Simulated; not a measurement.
**Two runs on AlCu₃**

System: AlCu₃ (8 atoms in the cell).
Method of run 1: DFT LDA, scalar-relativistic, plane waves, PAW, no spin polarisation.

The structure derives from a Materials Project entry. Text and figures count atoms from 1; the logs count them from 0 in places.

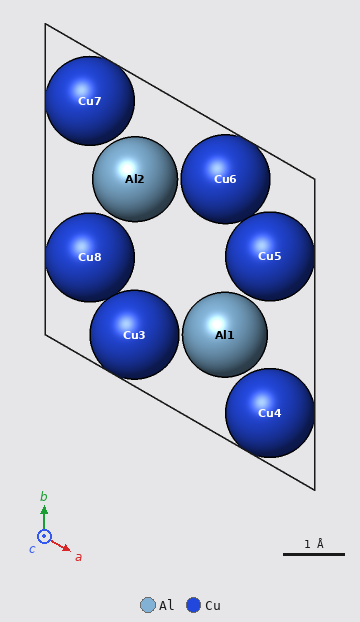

**Figure 1.** The input geometry (spheres-only view of the cell of the calculation, along the c axis; atoms are numbered from 1 in the order of the input). An atom can appear more than once, as a periodic image.

### Input, run 1
```yaml
crystal:
  lattice:
    - [5.137917364, 0.0, 0.0]
    - [-2.568958682, 4.4495669597, 0.0]
    - [0.0, 0.0, 4.20614006]
  atoms:
    - { symbol: Al, position: [0.6666666667, 0.3333333333, 0.25] }
    - { symbol: Al, position: [0.3333333333, 0.6666666667, 0.75] }
    - { symbol: Cu, position: [0.3310647133, 0.1655323567, 0.75] }
    - { symbol: Cu, position: [0.8344676433, 0.1655323567, 0.75] }
    - { symbol: Cu, position: [0.8344676433, 0.6689352867, 0.75] }
    - { symbol: Cu, position: [0.6689352867, 0.8344676433, 0.25] }
    - { symbol: Cu, position: [0.1655323567, 0.8344676433, 0.25] }
    - { symbol: Cu, position: [0.1655323567, 0.3310647133, 0.25] }
basis:
  ecutwfc: 420
kpoints:
  mp_grid: { grid: [12, 12, 8] }
hamiltonian:
  xc: lda
scf:
  occupations: { method: gaussian, width: 0.1 }
output:
  forces: true
  stress: true
  eigenvalues: true
relax:
  adjacent_minimum: "off"
  f_tol: 0.01
  max_steps: 60
  cell: { stress_tol: 0.05 }
```

Command:
```bash
dft run input.yaml --threads 2 --pin off --max-ram 5120MiB --backend cpu --events-out ev --progress --plain --runs-dir out
```

Hardware: 2 threads of Intel Xeon @ 2.50GHz (Skylake/Cascade Lake), 189 GiB of memory available, shared host.

### Output, shortened to warnings, some set-up lines, iterations and results (run 1)
```
Basis set: ecut = 420 eV, 1881 PW (Γ)
Symmetry: 24 space group operations
k-points: 95 of 1152
Initial density: superposition of atomic densities (neutral atoms: chi_scale 0, normalization atom), corrected by the library's trained network
[...]
SCF iter   1: F=—  HF=-40361.700616 eV  |F-HF|=—  |Δ(HF+E_count)|=         —  Δρ=1.60e-2  dr2=9.99e-2  ethr=1.77e-3  ⟨swp⟩=5.2  Hψ=24721  notcnv=0  defer=93
SCF iter   2: F=—  HF=-40361.672240 eV  |F-HF|=—  |Δ(HF+E_count)|=   2.84e-2  Δρ=2.31e-3  dr2=6.18e-3  ethr=8.32e-5  ⟨swp⟩=2.0  Hψ=11680  notcnv=0  defer=476
SCF iter   3: F=—  HF=-40361.670717 eV  |F-HF|=—  |Δ(HF+E_count)|=   1.52e-3  Δρ=2.09e-3  dr2=2.96e-3  ethr=5.15e-6  ⟨swp⟩=2.6  Hψ=10930  notcnv=0  defer=476
SCF iter   4: F=—  HF=-40361.669917 eV  |F-HF|=—  |Δ(HF+E_count)|=   8.00e-4  Δρ=3.96e-4  dr2=2.94e-4  ethr=2.47e-6  ⟨swp⟩=2.0  Hψ=8469  notcnv=0  defer=476
SCF iter   5: F=—  HF=-40361.669839 eV  |F-HF|=—  |Δ(HF+E_count)|=   7.88e-5  Δρ=9.10e-5  dr2=7.16e-6  ethr=2.45e-7  ⟨swp⟩=2.0  Hψ=9696  notcnv=0  defer=476
[... 33 lines ...]
SCF iter   4: F=—  HF=-40361.749786 eV  |F-HF|=—  |Δ(HF+E_count)|=   1.59e-8  Δρ=1.53e-6  dr2=1.77e-9  ethr=3.73e-11  ⟨swp⟩=2.4  Hψ=11444  notcnv=0
SCF iter   5: F=—  HF=-40361.749786 eV  |F-HF|=—  |Δ(HF+E_count)|=  6.04e-10  Δρ=3.01e-7  dr2=6.58e-11  ethr=1.47e-12  ⟨swp⟩=1.4  Hψ=7092  notcnv=0
SCF iter   6: F=-40361.749786 eV  HF=-40361.749786 eV  |F-HF|=2.18e-11  |Δ(HF+E_count)|=  3.64e-11  Δρ=1.33e-7  dr2=2.59e-11  ethr=1.00e-12  ⟨swp⟩=4.1  Hψ=20838  notcnv=0
SCF 5 converged in 6 iterations: F = -40361.749786 eV  dr2 = 2.59e-11
relax step   5: F+E_penalty+E_count = -40361.74978573 eV  Δ(F+E_penalty+E_count) = +2.069e-3 eV  max|allowed force component| = 5.914e-3 eV/Å  Δτ_max = 0.0000 Å  P = -0.011 …
basis re-selected at this cell: Δ(F+E_penalty+E_count) = +2.069e-3 eV, ΔP = -0.006 GPa vs the last step (what re-selecting the basis moved, of the pressure what is left beyond the Pulay correction that the steps carried, after the strain that the cell walked since its last selection, with what the …
SCF converged after 6 iterations
Free energy (F): -40361.749786 eV
Harris-Foulkes:  -40361.749786 eV  (|F-HF|=2.18e-11)
Internal energy: -40361.734224 eV  (E = F + TS)
E sigma→0 (E₀):  -40361.742005 eV
Entropy (-TS):   -0.015562 eV (-1.945 meV/atom)
Fermi energy:    15.950523 eV
--- Per-component energies (eV) ---
  E_band       = -2247.736925
  E_kinetic    = 1859.697546
  E_local      = -27607.879167  (includes V_loc(G=0)·N_el)
  E_nonlocal   = 2374.190893
  E_hartree    = 12294.635446
  E_xc         = -621.936107
  E_vxc        = -763.272337  (∫ρ·V_xc dr)
  E_paw        = -10434.968921  (= ΣΔE_a)
  E_vpaw       = -2699.745424  (= ΣTr[D̂ρ^β])
  E_aug_tail   = 0.001266  (compensation charges beyond the density's cutoff)
  E_ewald      = -18228.284575
  E_core_change = 2.809394  (= ΣΔE_core)
  E_smearing   = -0.015562  (= −TS)
  E_closure    = -0.000000  (closes the sum)
  Σ components = -40361.749786   (vs F -40361.749786, Δ=0.00e0)
--- Forces (eV/Å), atoms counted from 1 ---
  atom   1  Al     0.00000000    -0.00000000     0.00000000
  atom   2  Al    -0.00000000     0.00000000     0.00000000
  atom   3  Cu     0.00512187     0.00295711     0.00000000
  atom   4  Cu    -0.00512187     0.00295711     0.00000000
  atom   5  Cu    -0.00000000    -0.00591423     0.00000000
  atom   6  Cu    -0.00512187    -0.00295711     0.00000000
  atom   7  Cu     0.00512187    -0.00295711     0.00000000
  atom   8  Cu     0.00000000     0.00591423     0.00000000
  max |Σ_I F_I| component: 5.78e-18 eV/Å
--- Stress (GPa, compression-positive) ---
       -0.030193       0.000000       0.000000
        0.000000      -0.030193       0.000000
        0.000000       0.000000       0.028820
  P = ⅓ Tr σ = -0.0105 GPa (-0.105 kbar)
--- Relaxed structure (4 steps of the walk, 4 accepted, 1 SCFs on fresh bases) ---
  F+E_penalty+E_count = -40361.74978573 eV   max|allowed force component| = 5.914e-3 eV/Å   (the final SCF, on the basis selected at the relaxed cell)
  cell:  # Å, volume = 92.3187 Å³
    - [5.081126547152514, 0.0, 0.0]
[...]
```

Run 2 used a changed input.

### The two runs side by side

```tsv
quantity	run 1	run 2
outcome	converged	converged
free energy per atom (eV)	−5045.2187	−5072.9176
energy per atom, smearing taken to zero (eV)	−5045.2178	−5072.9166
gap on the mesh (eV)	0.00	0.00
pressure (GPa)	−0.01	0.02
volume per atom (Å³)	11.54	11.95
largest force (eV/Å)	0.006	0.001
SCF iterations	33	25
irreducible k-points	95	95
wall time (shared host)	3.1 min	2.3 min
```

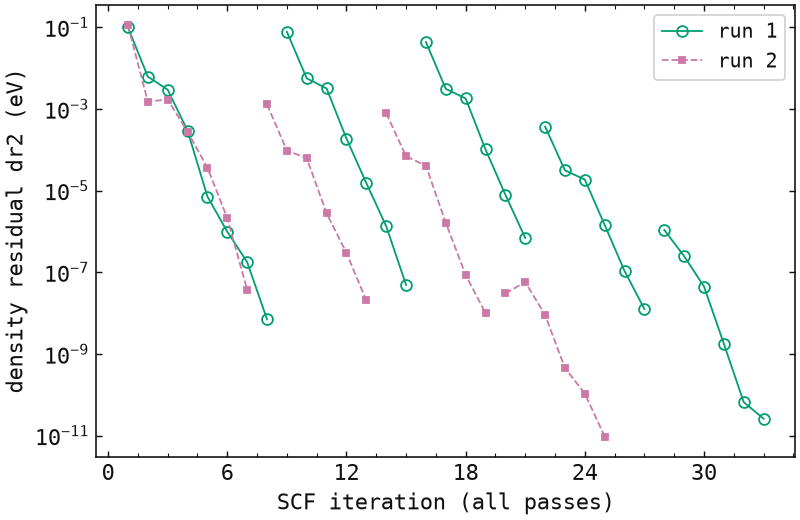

**Figure 2.** Convergence of the two runs: density residual dr2 against the SCF iteration. A break in a curve parts two SCF passes. Run 1 takes 33 iterations in all, and run 2 takes 25.

What was changed in the input?

The change (lines with − go, lines with + come):
```diff
-  xc: lda
+  xc: pbesol
```

The total energies belong to different methods, so their difference says nothing on which is more stable or more accurate. The volume per atom goes from 11.54 to 11.95 Å³. The functional changes from LDA to PBEsol. The SCF takes 25 iterations over all geometry steps against 33.

### Output, shortened to warnings, some set-up lines, iterations and results (run 2)
```
Basis set: ecut = 420 eV, 1881 PW (Γ), exchange–correlation on 72×72×60 points (8 copies of the dense FFT grid, shifted against one another)
Symmetry: 24 space group operations
k-points: 95 of 1152
Initial density: superposition of atomic densities (neutral atoms: chi_scale 0, normalization atom), corrected by the library's trained network
[...]
SCF iter   1: F=—  HF=-40583.364783 eV  |F-HF|=—  |Δ(HF+E_count)|=         —  Δρ=1.52e-2  dr2=1.12e-1  ethr=1.77e-3  ⟨swp⟩=5.2  Hψ=24695  notcnv=0  defer=105
SCF iter   2: F=—  HF=-40583.339226 eV  |F-HF|=—  |Δ(HF+E_count)|=   2.56e-2  Δρ=1.33e-3  dr2=1.52e-3  ethr=9.30e-5  ⟨swp⟩=2.1  Hψ=11602  notcnv=0  defer=468
SCF iter   3: F=—  HF=-40583.338045 eV  |F-HF|=—  |Δ(HF+E_count)|=   1.18e-3  Δρ=1.64e-3  dr2=1.70e-3  ethr=1.27e-6  ⟨swp⟩=2.0  Hψ=11474  notcnv=0  defer=468
SCF iter   4: F=—  HF=-40583.337528 eV  |F-HF|=—  |Δ(HF+E_count)|=   5.17e-4  Δρ=5.76e-4  dr2=2.77e-4  ethr=1.27e-6  ⟨swp⟩=2.6  Hψ=9814  notcnv=0  defer=468
SCF iter   5: F=—  HF=-40583.337453 eV  |F-HF|=—  |Δ(HF+E_count)|=   7.53e-5  Δρ=1.55e-4  dr2=3.66e-5  ethr=2.31e-7  ⟨swp⟩=2.0  Hψ=9338  notcnv=0  defer=468
[... 23 lines ...]
SCF iter   4: F=—  HF=-40583.340591 eV  |F-HF|=—  |Δ(HF+E_count)|=   3.02e-9  Δρ=5.04e-7  dr2=4.50e-10  ethr=7.48e-12  ⟨swp⟩=2.0  Hψ=10202  notcnv=0
SCF iter   5: F=—  HF=-40583.340591 eV  |F-HF|=—  |Δ(HF+E_count)|=  1.60e-10  Δρ=2.63e-7  dr2=1.07e-10  ethr=1.00e-12  ⟨swp⟩=2.7  Hψ=12150  notcnv=0
SCF iter   6: F=-40583.340591 eV  HF=-40583.340591 eV  |F-HF|=2.18e-11  |Δ(HF+E_count)|=  5.82e-11  Δρ=8.03e-8  dr2=9.45e-12  ethr=1.00e-12  ⟨swp⟩=3.3  Hψ=18800  notcnv=0
SCF 4 converged in 6 iterations: F = -40583.340591 eV  dr2 = 9.45e-12
relax step   4: F+E_penalty+E_count = -40583.34059051 eV  Δ(F+E_penalty+E_count) = +2.972e-4 eV  max|allowed force component| = 1.127e-3 eV/Å  Δτ_max = 0.0000 Å  P = +0.020 …
basis re-selected at this cell: Δ(F+E_penalty+E_count) = +2.972e-4 eV, ΔP = +0.002 GPa vs the last step (what re-selecting the basis moved, of the pressure what is left beyond the Pulay correction that the steps carried, after the strain that the cell walked since its last selection, with what the …
SCF converged after 6 iterations
Free energy (F): -40583.340591 eV
Harris-Foulkes:  -40583.340591 eV  (|F-HF|=2.18e-11)
Internal energy: -40583.324681 eV  (E = F + TS)
E sigma→0 (E₀):  -40583.332636 eV
Entropy (-TS):   -0.015909 eV (-1.989 meV/atom)
Fermi energy:    15.461715 eV
--- Per-component energies (eV) ---
  E_band       = -2302.581640
  E_kinetic    = 1853.005269
  E_local      = -27929.865962  (includes V_loc(G=0)·N_el)
  E_nonlocal   = 2358.796064
  E_hartree    = 12430.370604
  E_xc         = -618.576269
  E_vxc        = -758.096316  (∫ρ·V_xc dr)
  E_paw        = -10658.347287  (= ΣΔE_a)
  E_vpaw       = -2687.163801  (= ΣTr[D̂ρ^β])
  E_aug_tail   = 0.001531  (compensation charges beyond the density's cutoff)
  E_ewald      = -18019.984122
  E_core_change = 1.275491  (= ΣΔE_core)
  E_smearing   = -0.015909  (= −TS)
  E_closure    = -0.000000  (closes the sum)
  Σ components = -40583.340591   (vs F -40583.340591, Δ=0.00e0)
--- Forces (eV/Å), atoms counted from 1 ---
  atom   1  Al    -0.00000000     0.00000000     0.00000000
  atom   2  Al    -0.00000000     0.00000000     0.00000000
  atom   3  Cu    -0.00097621    -0.00056362     0.00000000
  atom   4  Cu     0.00097621    -0.00056362     0.00000000
  atom   5  Cu     0.00000000     0.00112723     0.00000000
  atom   6  Cu     0.00097621     0.00056362     0.00000000
  atom   7  Cu    -0.00097621     0.00056362     0.00000000
  atom   8  Cu     0.00000000    -0.00112723     0.00000000
  max |Σ_I F_I| component: 1.84e-17 eV/Å
--- Stress (GPa, compression-positive) ---
        0.019206       0.000000       0.000000
        0.000000       0.019206       0.000000
        0.000000       0.000000       0.021885
  P = ⅓ Tr σ = 0.0201 GPa (0.201 kbar)
--- Relaxed structure (3 steps of the walk, 3 accepted, 1 SCFs on fresh bases) ---
  F+E_penalty+E_count = -40583.34059051 eV   max|allowed force component| = 1.127e-3 eV/Å   (the final SCF, on the basis selected at the relaxed cell)
  cell:  # Å, volume = 95.6371 Å³
    - [5.140727129068772, 0.0, 0.0]
[...]
```
